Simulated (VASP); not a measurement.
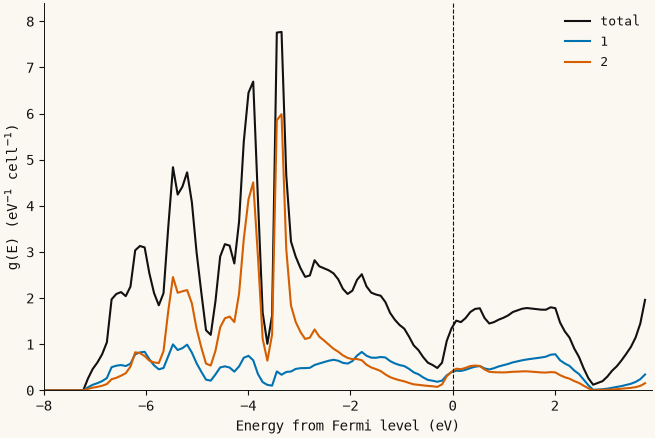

Density of states. Energies are counted from the Fermi level. The partial curves are projected inside the PAW spheres; the rest of the total lies in parts that aren't drawn and between the spheres.

Calculation on CdI2-type PtTe2, space group P-3m1, 3 atoms in the cell; a = 4.051 Å, c = 5.078 Å (hexagonal axes).

Method: PBE, VASP PAW PBE potentials, release 64 (Te, Pt), no spin polarisation, no spin-orbit coupling, 12×12×7 k mesh in the self-consistent step, 520 eV cutoff, Methfessel-Paxton smearing of 0.1 eV (VASP 6.6.1).

> The numbered curves are projections. Which is which? The candidates: Pt d, Te p.

1 is Te p; 2 is Pt d.

> Metal or insulator, and how many states lie at the Fermi level?

It is a metal. The density of states is about 1.4 per eV and cell at the Fermi level (mean within 0.1 eV) and changes fast nearby: within 0.3 eV it runs from 0.48 to 1.6 per eV and cell.

The density of states was taken on a 18×18×11 mesh with the tetrahedron method. Spin-orbit coupling is left out, which matters for Pt and Te. The cell was derived from a database entry in an earlier step, so it needn't be the measured one.

The VASP run behind this (3 atoms in its input) took 2.2 min (wall time) on one MPI rank of AMD EPYC 9R45 (Zen 5). The command was `mpirun -np 1 vasp_std > vasp.out`. The host was shared with other jobs.
